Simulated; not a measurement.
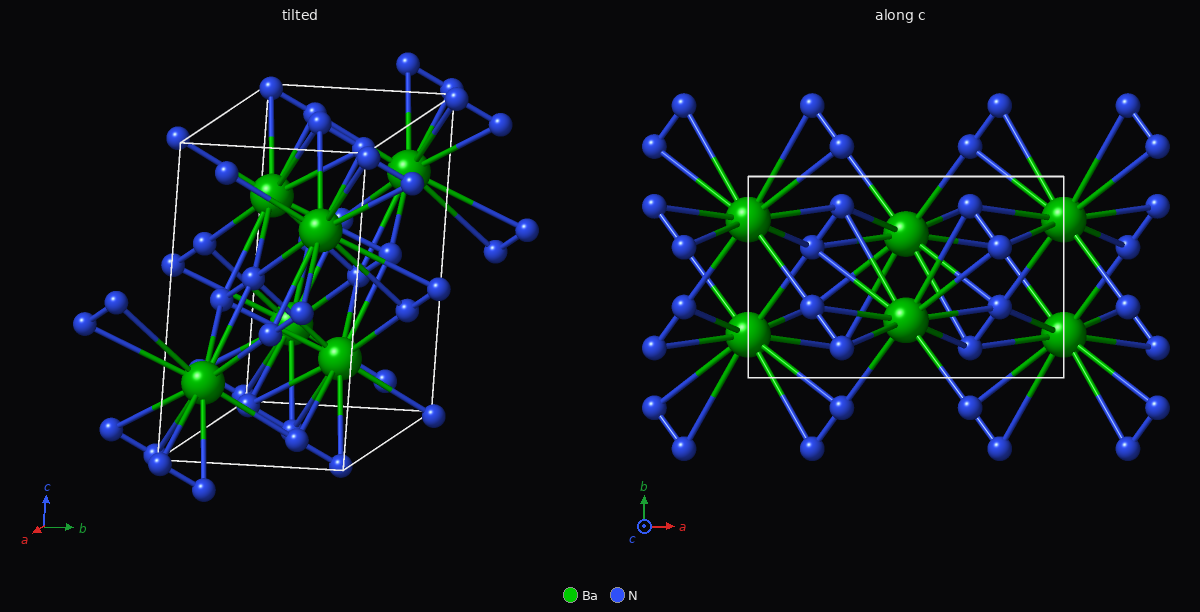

This ball-and-stick model is shown slightly off an axis and along the c axis. The parallelepiped is the conventional unit cell. Some neighbours outside the box are added.

Cell parameters: a = 7.20 Å, b = 4.44 Å, c = 7.31 Å, α = 90.00°, β = 104.81°, γ = 90.00°.

The composition is BaN₂.

Question: Lattice type?

Answer: Base-centred monoclinic.

Question: To which atoms is each Ba bonded?

Answer: Each Ba has ten N at about 2.6 to 3.1 Å.

Question: What kind of network do the bonds form?

Answer: With all bonds counted the structure is a three-dimensional framework. Leaving out the bonds to Ba, what remains is separate N2 groups.

Its origin is a measured structure from the Crystallography Open Database. Later steps of the study changed the cell or its atoms. The atoms were relaxed in a fixed cell with DFT PBEsol, scalar-relativistic, plane waves, PAW.

Cost: the PBEsol relaxation behind this (12 atoms in its input) took 6.8 min (wall time) on one thread of Arm Neoverse V1, with a peak memory of 0.99 GiB. The host was shared with other jobs. The program was a development build.
